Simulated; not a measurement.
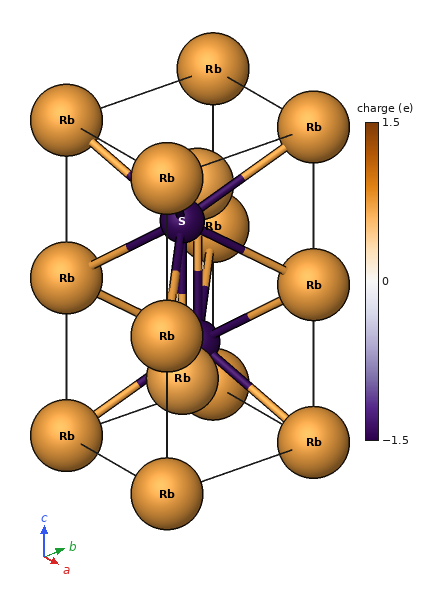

View slightly off an axis, drawn as a ball-and-stick model. Lines trace the edges of the simulation cell. The atoms of this Rb₂S cell are coloured by their Bader charge.

All computed values are from DFT LDA, scalar-relativistic, plane waves, PAW. Settings: wavefunction cutoff 420 eV, 6×6×4 k-mesh, Gaussian smearing of 0.02 eV, no spin polarisation.

Summarise the charge transfer.

Answer. Most positive: Rb; most negative: S. Charges: about Rb +0.7 e; S -1.4 e. The transfer is large, as in an ionic solid.

It goes back to a structure as deposited in the Crystallography Open Database. Earlier steps of the study may have refined or changed the cell and positions. It went into a calculation with the program.

Run time: the LDA single point behind this (6 atoms in its input) took 62 s (wall time) on one thread of Arm Neoverse V2, with a peak memory of 0.63 GiB. The host was shared with other jobs. The program was a development build.
